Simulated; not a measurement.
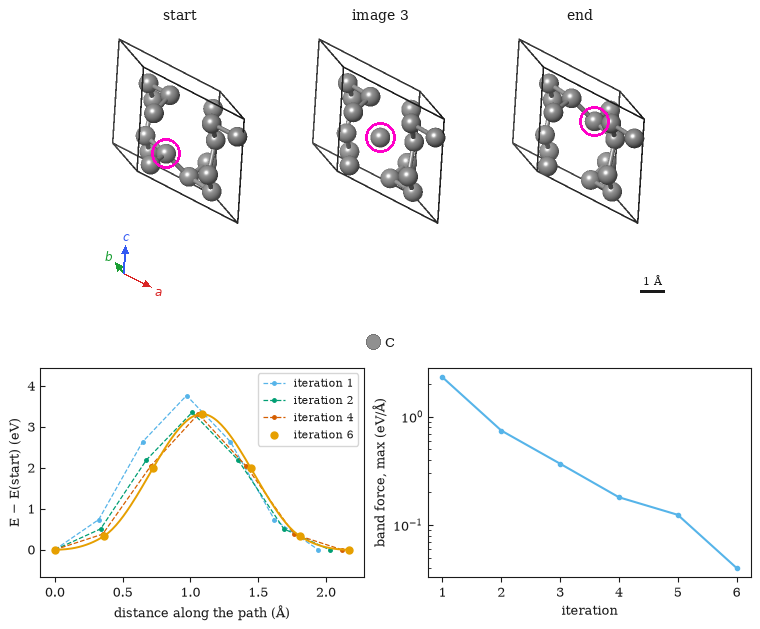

NEB run on a defect cell of composition C with a C vacancy (15 atoms in the cell). Images are numbered from 0 (start) to 6 (end). The plot follows the band through its iterations. A ball-and-stick model of the simulation cell (origin moved), seen slightly off an axis. The moving atom is ringed, with any periodic copies. Bonds to atoms that aren't drawn are left out.

All numbers below come from DFT PBE, scalar-relativistic, plane waves, PAW.

Input file:
```yaml
crystal:
  lattice:
    - [1.2557817755, -2.1750778384, 4.1803567995]
    - [1.2557817755, -2.1750778384, -4.1803567995]
    - [2.5115635511, 4.3501556768, 0.0]
  atoms:
    - { symbol: C, position: [0.8681275192, 0.7960724132, 0.1641999324] }
    - { symbol: C, position: [0.3698005789, 0.3016681861, 0.6683712772] }
    - { symbol: C, position: [0.8667030911, 0.7985706983, 0.6683712772] }
    - { symbol: C, position: [0.9441869365, 0.3806504976, 0.333029724] }
    - { symbol: C, position: [0.4523792264, 0.8888427875, 0.333029724] }
    - { symbol: C, position: [0.9472418807, 0.3820641418, 0.8293060225] }
    - { symbol: C, position: [0.448756853, 0.8883518023, 0.8371086553] }
    - { symbol: C, position: [0.5561777811, 0.1096242226, 0.1658020037] }
    - { symbol: C, position: [0.0565935024, 0.6098074707, 0.1664009732] }
    - { symbol: C, position: [0.5502154283, 0.114349285, 0.6673551682] }
    - { symbol: C, position: [0.0530058832, 0.6171397398, 0.6673551682] }
    - { symbol: C, position: [0.1078029963, 0.1826396422, 0.3550660626] }
    - { symbol: C, position: [0.6724264204, 0.7472630663, 0.3550660626] }
    - { symbol: C, position: [0.1057729477, 0.1837976986, 0.7895706464] }
    - { symbol: C, position: [0.63610972, 0.6971909158, 0.8333006358] }
basis:
  ecutwfc: 420
kpoints:
  mp_grid: { grid: [6, 6, 6] }
hamiltonian:
  xc: pbe
scf:
  occupations: { method: gaussian, width: 0.05 }
output:
  forces: true
neb:
  images: 5
  f_tol: 0.05
  max_iterations: 60
  order_check: false
  final_atoms:
    - { symbol: C, position: [0.8638902846, 0.8028090902, 0.1666993748] }
    - { symbol: C, position: [0.3921969887, 0.317360352, 0.6449339597] }
    - { symbol: C, position: [0.8275736077, 0.752736971, 0.6449339597] }
    - { symbol: C, position: [0.9497845622, 0.3856507051, 0.3326448173] }
    - { symbol: C, position: [0.4469941121, 0.8828602551, 0.3326448173] }
    - { symbol: C, position: [0.9438221969, 0.3903757816, 0.8341979785] }
    - { symbol: C, position: [0.4434065036, 0.8901925306, 0.8335990342] }
    - { symbol: C, position: [0.552758123, 0.1179358602, 0.1706939832] }
    - { symbol: C, position: [0.0512431407, 0.6116481884, 0.1628913291] }
    - { symbol: C, position: [0.5558130518, 0.119349492, 0.6669702734] }
    - { symbol: C, position: [0.0476207814, 0.6111572215, 0.6669702734] }
    - { symbol: C, position: [0.1301994184, 0.1983317983, 0.3316287193] }
    - { symbol: C, position: [0.633296921, 0.7014293009, 0.3316287193] }
    - { symbol: C, position: [0.3942270554, 0.3162022895, 1.2104293449] }
    - { symbol: C, position: [0.6318724871, 0.7039275957, 0.8358000828] }
  climbing: immediate
```

Launched with:
```bash
dft run input.yaml --threads 4 --pin off --max-ram 9216MiB --backend cpu --events-out ev --progress --plain --runs-dir out
```

Question: How did the profile develop, and is the result final?

Answer: The run is converged, with reservations. The band converged in 6 iterations. The largest component of the band force went from 2.3 to 0.04 eV/Å. The climbing image converged on the top of the path. Its curvatures weren't checked. The first iteration put the highest image at 3.77 eV. The two ends have the same energy, and the highest point, image 3, lies 3.31 eV above the start.

Limits of the set-up: the periodic images lie only 4.9 Å apart, so the values are limited by the cell's size.

Timing: the PBE path search behind this (15 atoms in its input) needed 7.3 min (wall time) on 4 threads of AMD EPYC 7R43 (Zen 3), with a peak memory of 2.1 GiB. The host was shared, and the program was a development build.
